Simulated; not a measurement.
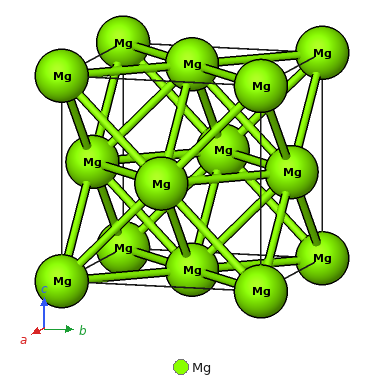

System: Mg, space group Fm-3m (No. 225). The picture shows the conventional cell.

The given structure:
```cif
data_structure
_symmetry_space_group_name_H-M 'P 1'
_symmetry_Int_Tables_number 1
_cell_length_a 3.1739
_cell_length_b 3.1739
_cell_length_c 3.1739
_cell_angle_alpha 60.000
_cell_angle_beta 60.000
_cell_angle_gamma 60.000
_cell_volume 22.61
loop_
_atom_site_label
_atom_site_type_symbol
_atom_site_fract_x
_atom_site_fract_y
_atom_site_fract_z
_atom_site_occupancy
Mg1 Mg 0.00000 0.00000 0.00000 1
```

Method: periodic Kohn-Sham DFT of a crystal at fixed atoms, scaled to the stated factor times the given cell; pressure positive in compression, energy less spherical unpolarised free atoms. Level: PBE.

method all-electron LAPW; relativity scalar; k mesh 16×16×16; occupations Fermi–Dirac; smearing width 0.03 eV; basis error target 1 (meV/atom); nucleus Gaussian.

V(given) is 22.61 Å³/atom.

Predict the energy less free atoms and pressure against V/V(given). The V/V(given) takes the values 0.9400, 0.9405, 0.9600, 0.9800, 0.9900, 1.0000, 1.0100, 1.0200, 1.0400, 1.0600.

A third-order Birch–Murnaghan fit gives V0 = 23.12 Å³/atom, B0 = 35 GPa and B′ = 4.2. The energy less free atoms is −1.4650 eV/atom at V/V(given) 0.9400 and −1.4808 eV/atom at 1.0600; the lowest computed point is at V/V(given) 1.0200 (−1.4840 eV/atom), and no other minimum shows. The pressure falls from 3.506 GPa at V/V(given) 0.9400 to −1.183 GPa at 1.0600, and changes sign near 1.023.

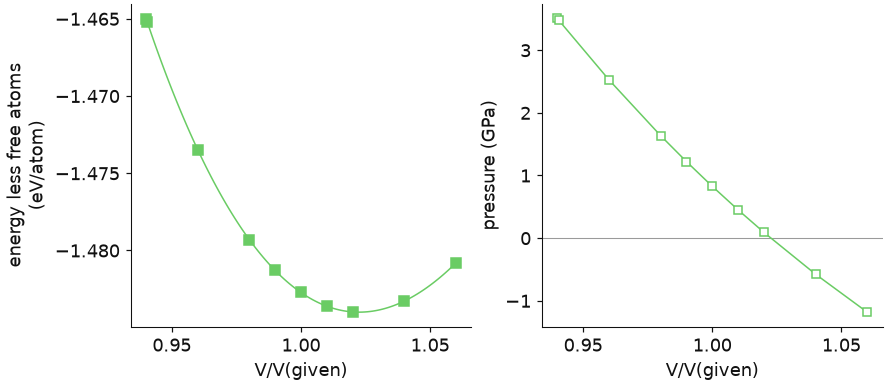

Run times: 10 timed runs behind this took 2.8 to 4.2 s of wall time each (median 3.2 s), on one thread of Arm Neoverse V2. Launch command: `dft run input.yaml --threads 1 --pin off --max-ram 3072MiB --backend cpu --events-out ev --progress --plain --runs-dir out`. The hosts were shared, and the program was a development build.
